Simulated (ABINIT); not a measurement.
**Single-point calculation, with input and output: Ti**

System: Ti (2 atoms in the cell).
Method: Kohn-Sham DFT of a periodic cell, PBEsol, PseudoDojo NC SR PBEsol v0.4.1 standard, no spin polarisation (ABINIT 10.8.3).

The structure derives from an entry of the Crystallography Open Database.

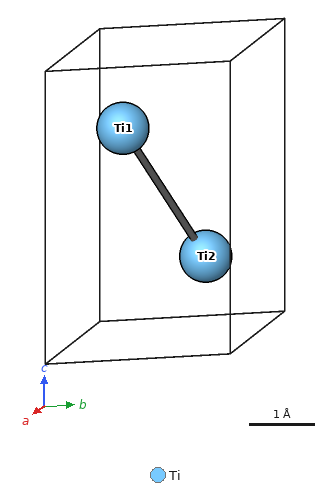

*The input geometry (ball-and-stick view of the cell of the calculation, seen slightly off an axis; atoms are numbered from 1 in the order of the input).*

Input
```
# Pseudopotentials
pp_dirpath "./"
pseudos "Ti.upf"

# Structure
acell 5.5746920676 5.5746920677 8.8439182632
rprim
     1.0000000000     0.0000000000     0.0000000000
    -0.5000000000     0.8660254038     0.0000000000
     0.0000000000     0.0000000000     1.0000000000
ntypat 1
znucl 22
natom 2
typat 1 1
xred
     0.6861620000     0.3268800000     0.7484870000
     0.3379730000     0.6729080000     0.2487300000
chkprim 0
chksymtnons 0
tolsym 1.0e-6

# Plane-wave basis
ecut 42.0

# k points
kptopt 1
ngkpt 10 10 6
nshiftk 1
shiftk 0.0 0.0 0.0

# Exchange and correlation
ixc -116133

# Bands and occupations
nband 16
occopt 3
tsmear 0.05 eV

# SCF cycle
nstep 100
tolvrs 1.0e-10

# Output
iomode 3
prtwf 0
prteig 0
prtebands 0
enunit 1
prtden 1
prtvha 1
prtvclmb 1
prtpot 1
prtelf 1
```

Run as:
```bash
abinit run.abi > log 2>&1
```

Log
```
.Version 10.8.3 of ABINIT
 Symmetries : space group P-1 (#  2); Bravais aP (primitive triclinic)
================================================================================
 Values of the parameters that define the memory need of the present run
     intxc =       0    ionmov =       0      iscf =       7    lmnmax =       6
     lnmax =       6     mgfft =      54  mpssoang =       3    mqgrid =    3001
     natom =       2  nloc_mem =       1    nspden =       1   nspinor =       1
    nsppol =       1      nsym =       2    n1xccc =    2501    ntypat =       1
    occopt =       3   xclevel =       2
       mpw =        3114          nfft =       69984          nkpt =         304
================================================================================
================================================================================

--------------------------------------------------------------------------------
------------- Echo of variables that govern the present computation ------------
--------------------------------------------------------------------------------
 -outvars: echo values of preprocessed input variables --------
            acell      5.5746920676E+00  5.5746920677E+00  8.8439182632E+00 Bohr
              amu      4.78800000E+01
          chkprim           0
      chksymtnons           0
             ecut      4.20000000E+01 Hartree
           enunit           1
                       outvar_i_n : Printing only first  50 k-points.
              ixc     -116133
                       outvar_i_n : Printing only first  50 k-points.
         kptrlatt       10    0    0      0   10    0      0    0    6
          kptrlen      5.30635096E+01
            natom           2
            nband          16
            ngfft          36      36      54
             nkpt         304
            nstep         100
             nsym           2
           ntypat           1
                       prtocc : prtvol=0, do not print more k-points.
           occopt           3
        prtebands           0
           prteig           0
           prtelf           1
           prtpot           1
         prtvclmb           1
           prtvha           1
            prtwf           0
            rprim      1.0000000000E+00  0.0000000000E+00  0.0000000000E+00
                      -5.0000000000E-01  8.6602540380E-01  0.0000000000E+00
                       0.0000000000E+00  0.0000000000E+00  1.0000000000E+00
          spgroup           2
           tolsym      1.00000000E-06
           tolvrs      1.00000000E-10
           tsmear      1.83746611E-03 Hartree
            typat      1  1
                       outvars : Printing only first  50 k-points.
           xangst      1.5420298989E+00  8.3510483222E-01  3.5029191576E+00
                       4.4810499791E-03  1.7191284950E+00  1.1640563992E+00
            xcart      2.9140141869E+00  1.5781194193E+00  6.6195578491E+00
                       8.4679572170E-03  3.2486820308E+00  2.1997477896E+00
             xred      6.8616200000E-01  3.2688000000E-01  7.4848700000E-01
                       3.3797300000E-01  6.7290800000E-01  2.4873000000E-01
            znucl       22.00000

================================================================================

 chkinp: Checking input parameters for consistency.

================================================================================
== DATASET  1 ==================================================================

--- !DatasetInfo
iteration_state: {dtset: 1, }
dimensions: {natom: 2, nkpt: 304, mband: 16, nsppol: 1, nspinor: 1, nspden: 1, mpw: 3114, }
cutoff_energies: {ecut:  42.0, pawecutdg:  -1.0, }
electrons: {nelect:   2.40000000E+01, charge:   0.00000000E+00, occopt:   3.00000000E+00, tsmear:   1.83746611E-03, }
meta: {optdriver: 0, ionmov: 0, optcell: 0, iscf: 7, paral_kgb: 0, }
...

 Real(R)+Recip(G) space primitive vectors, cartesian coordinates (Bohr,Bohr^-1):
 R(1)=  5.5746921  0.0000000  0.0000000  G(1)=  0.1793821  0.1035663  0.0000000
 R(2)= -2.7873460  4.8278249  0.0000000  G(2)=  0.0000000  0.2071326  0.0000000
 R(3)=  0.0000000  0.0000000  8.8439183  G(3)=  0.0000000  0.0000000  0.1130721
 Unit cell volume ucvol=  2.3802201E+02 bohr^3
 Angles (23,13,12)=  9.00000000E+01  9.00000000E+01  1.20000000E+02 degrees

 getcut: wavevector=  0.0000  0.0000  0.0000  ngfft=  36  36  54
         ecut(hartree)=     42.000   => boxcut(ratio)=   2.09295

--- Pseudopotential description ------------------------------------------------
- pspini: atom type   1  psp file is ./Ti.upf
12 -116133 2 -1 1586                          pspcod,pspxc,lmax,lloc,mmax
     nproj     2     2     2

   7.08921687E+02                                ecore*ucvol(ha*bohr**3)
--------------------------------------------------------------------------------

================================================================================

--- !BeginCycle
iteration_state: {dtset: 1, }
solver: {iscf: 7, nstep: 100, nline: 4, wfoptalg: 0, }
tolerances: {tolvrs: 1.00E-10, }
...

     iter   Etot(hartree)      deltaE(h)  residm     vres2
 ETOT  1  -118.46430813299    -1.185E+02 2.098E-01 1.361E+02
 ETOT  2  -118.57306503828    -1.088E-01 5.242E-02 1.170E+02
 ETOT  3  -118.59974779471    -2.668E-02 3.399E-02 8.505E-01
 ETOT  4  -118.60034787838    -6.001E-04 1.111E-02 1.333E-01
 ETOT  5  -118.60046201147    -1.141E-04 7.928E-03 9.774E-03
 ETOT  6  -118.60048677276    -2.476E-05 1.351E-02 2.442E-04
 ETOT  7  -118.60049328295    -6.510E-06 7.255E-03 1.083E-03
 ETOT  8  -118.60049584286    -2.560E-06 4.348E-03 8.821E-07
 ETOT  9  -118.60049665961    -8.168E-07 2.234E-03 3.560E-05
 ETOT 10  -118.60049698487    -3.253E-07 2.037E-03 9.154E-08
 ETOT 11  -118.60049710730    -1.224E-07 2.080E-03 3.324E-06
 ETOT 12  -118.60049715787    -5.057E-08 1.889E-03 5.703E-09
 ETOT 13  -118.60049717812    -2.026E-08 1.690E-03 7.388E-09
 ETOT 14  -118.60049718651    -8.387E-09 1.825E-03 3.755E-09
 ETOT 15  -118.60049719001    -3.505E-09 1.157E-03 1.165E-08
 ETOT 16  -118.60049719149    -1.476E-09 1.444E-03 3.180E-09
 ETOT 17  -118.60049719212    -6.323E-10 7.580E-04 4.275E-09
 ETOT 18  -118.60049719239    -2.721E-10 9.717E-04 8.764E-09
 ETOT 19  -118.60049719251    -1.209E-10 5.750E-04 3.236E-09
 ETOT 20  -118.60049719256    -5.110E-11 7.108E-04 8.011E-09
 ETOT 21  -118.60049719259    -2.503E-11 5.830E-04 4.662E-09
 ETOT 22  -118.60049719260    -1.103E-11 7.463E-04 5.440E-09
 ETOT 23  -118.60049719261    -5.159E-12 5.450E-04 3.934E-09
 ETOT 24  -118.60049719261    -3.240E-12 6.813E-04 6.400E-09
 ETOT 25  -118.60049719261    -7.248E-13 4.438E-04 4.798E-09
 ETOT 26  -118.60049719261     9.948E-13 5.457E-04 6.963E-09
 ETOT 27  -118.60049719261     2.700E-13 3.225E-04 7.553E-09
 ETOT 28  -118.60049719261    -1.776E-12 3.939E-04 1.036E-09
 ETOT 29  -118.60049719261    -9.805E-13 2.286E-04 1.533E-10
 ETOT 30  -118.60049719261    -9.095E-13 2.646E-04 1.806E-13

 At SCF step   30       vres2   =  1.81E-13 < tolvrs=  1.00E-10 =>converged.

 Compute ELF
--------------------------------------------------------------------------------

 Compute kinetic energy density

 Compute gradient of the electron density
 Electron Localization Function (ELF) [min:0;max:1]
)     Maximum=    8.5626E-01  at reduced coord.    0.6944    0.3333    0.8519
)     Minimum=    5.0528E-04  at reduced coord.    0.3333    0.6667    0.2407
   Integrated=    8.4390E+01

--------------------------------------------------------------------------------
 End of ELF section

 Cartesian components of stress tensor (hartree/bohr^3)
  sigma(1 1)=  1.99689233E-04  sigma(3 2)= -2.52290726E-08
  sigma(2 2)=  1.75946237E-04  sigma(3 1)=  5.05749874E-08
  sigma(3 3)=  2.02347810E-04  sigma(2 1)= -2.30545345E-05

--- !ResultsGS
iteration_state: {dtset: 1, }
comment   : Summary of ground state results
lattice_vectors:
- [  5.5746921,   0.0000000,   0.0000000, ]
- [ -2.7873460,   4.8278249,   0.0000000, ]
- [  0.0000000,   0.0000000,   8.8439183, ]
lattice_lengths: [   5.57469,    5.57469,    8.84392, ]
lattice_angles: [ 90.000,  90.000, 120.000, ] # degrees, (23, 13, 12)
lattice_volume:   2.3802201E+02
convergence: {deltae: -9.095E-13, res2:  1.806E-13, residm:  2.646E-04, diffor: null, }
etotal    :  -1.18600497E+02
entropy   :   0.00000000E+00
fermie    :   3.54843013E-01
cartesian_stress_tensor: # hartree/bohr^3
- [  1.99689233E-04,  -2.30545345E-05,   5.05749874E-08, ]
- [ -2.30545345E-05,   1.75946237E-04,  -2.52290726E-08, ]
- [  5.05749874E-08,  -2.52290726E-08,   2.02347810E-04, ]
pressure_GPa:  -5.6683E+00
xred      :
- [  6.8616E-01,   3.2688E-01,   7.4849E-01, Ti]
- [  3.3797E-01,   6.7291E-01,   2.4873E-01, Ti]
cartesian_forces: # hartree/bohr
- [ -1.76511412E-03,   9.03483626E-04,   4.97433878E-05, ]
- [  1.76511412E-03,  -9.03483626E-04,  -4.97433878E-05, ]
force_length_stats: {min:   1.98352840E-03, max:   1.98352840E-03, mean:   1.98352840E-03, }
...

 Integrated electronic density in atomic spheres:
 ------------------------------------------------
 Atom  Sphere_radius  Integrated_density
    1        2.00000          9.49512507
    2        2.00000          9.49424182
================================================================================

 ----iterations are completed or convergence reached----

 Mean square residual over all n,k,spin=   75.142E-08; max=  26.462E-05
 reduced coordinates (array xred) for    2 atoms
       0.686162000000      0.326880000000      0.748487000000
       0.337973000000      0.672908000000      0.248730000000
 rms dE/dt=  7.8139E-03; max dE/dt=  9.8400E-03; dE/dt below (all hartree)
    1       0.009839967660     -0.009281844623     -0.000439926456
    2      -0.009839967660      0.009281844623      0.000439926456

 cartesian coordinates (angstrom) at end:
    1      1.54202989893249     0.83510483222427     3.50291915760433
    2      0.00448104997912     1.71912849499011     1.16405639920389

 cartesian forces (hartree/bohr) at end:
    1     -0.00176511411592     0.00090348362646     0.00004974338779
    2      0.00176511411592    -0.00090348362646    -0.00004974338779
 frms,max,avg= 1.1451907E-03 1.7651141E-03   0.000E+00  0.000E+00  0.000E+00 h/b

 cartesian forces (eV/Angstrom) at end:
    1     -0.09076581723394     0.04645899603530     0.00255790784504
    2      0.09076581723394    -0.04645899603530    -0.00255790784504
 frms,max,avg= 5.8888071E-02 9.0765817E-02   0.000E+00  0.000E+00  0.000E+00 e/A
 length scales=  5.574692067600  5.574692067700  8.843918263200 bohr
              =  2.949999997974  2.949999998027  4.679999996799 angstroms
 Fermi (or HOMO) energy (eV) =   9.65577   Average Vxc (eV)= -11.65796
 Eigenvalues (   eV  ) for nkpt= 304  k points:
 kpt#   1, nband= 16, wtk=  0.00167, kpt=  0.0000  0.0000  0.0000 (reduced coord)
 -46.95756  -46.82546  -23.65380  -23.03860  -23.01902  -22.96589  -22.93857  -22.92531
   3.50323    7.01077   10.37945   10.40999   10.47818   10.51046   10.92190   11.16802
 prteigrs : prtvol=0 or 1, do not print more k-points.

--- !EnergyTerms
iteration_state     : {dtset: 1, }
comment             : Components of total free energy in Hartree
kinetic             :  4.68436724859620E+01
hartree             :  2.43476384837679E+01
xc                  : -1.72521050896339E+01
Ewald energy        : -8.45376891234073E+01
psp_core            :  2.97838711728159E+00
local_psp           : -9.19089626517011E+01
non_local_psp       :  9.29307241791707E-01
internal            : -1.18599751535939E+02
'-kT*entropy'       : -7.45656673350666E-04
total_energy        : -1.18600497192612E+02
total_energy_eV     : -3.22728393807356E+03
band_energy         : -1.47803209490229E+01
...

 Cartesian components of stress tensor (hartree/bohr^3)
  sigma(1 1)=  1.99689233E-04  sigma(3 2)= -2.52290726E-08
  sigma(2 2)=  1.75946237E-04  sigma(3 1)=  5.05749874E-08
  sigma(3 3)=  2.02347810E-04  sigma(2 1)= -2.30545345E-05

-Cartesian components of stress tensor (GPa)         [Pressure= -5.6683E+00 GPa]
- sigma(1 1)=  5.87506006E+00  sigma(3 2)= -7.42264944E-04
- sigma(2 2)=  5.17651701E+00  sigma(3 1)=  1.48796750E-03
- sigma(3 3)=  5.95327812E+00  sigma(2 1)= -6.78287821E-01

== END DATASET(S) ==============================================================
================================================================================

 -outvars: echo values of variables after computation  --------
            acell      5.5746920676E+00  5.5746920677E+00  8.8439182632E+00 Bohr
           etotal     -1.1860049719E+02
            fcart     -1.7651141159E-03  9.0348362646E-04  4.9743387787E-05
                       1.7651141159E-03 -9.0348362646E-04 -4.9743387787E-05
            rprim      1.0000000000E+00  0.0000000000E+00  0.0000000000E+00
                      -5.0000000000E-01  8.6602540380E-01  0.0000000000E+00
                       0.0000000000E+00  0.0000000000E+00  1.0000000000E+00
           strten      1.9968923277E-04  1.7594623685E-04  2.0234781042E-04
                      -2.5229072637E-08  5.0574987380E-08 -2.3054534451E-05
           xangst      1.5420298989E+00  8.3510483222E-01  3.5029191576E+00
                       4.4810499791E-03  1.7191284950E+00  1.1640563992E+00
             xred      6.8616200000E-01  3.2688000000E-01  7.4848700000E-01
                       3.3797300000E-01  6.7290800000E-01  2.4873000000E-01
 Calculation completed.
```

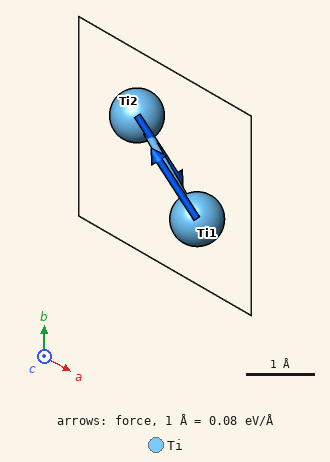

*Forces on the atoms as blue arrows (ball-and-stick view of the cell of the calculation, along the c axis; atoms are numbered from 1 in the order of the input).*

The largest act on Ti1, Ti2 (0.10 eV/Å). The geometry is not a stationary point of this energy.

Summary

- outcome: converged
- space group (tolerance 0.01 Å): Cmcm (63)
- electrons treated: 24
- free energy: −3227.2839 eV
- Fermi energy: 9.656 eV
- gap on the k-point mesh: none (metallic)
- pressure: −5.67 GPa
- largest force (length of the vector): 0.102 eV/Å
- hardware: 1 thread of AMD EPYC (Zen 5), 32 GiB of memory available, shared host
- wall time: 9.2 min
- peak memory: 0.3 GiB

Notes

The cell is under a tension of 5.7 GPa at this level, so it is not at its equilibrium volume.
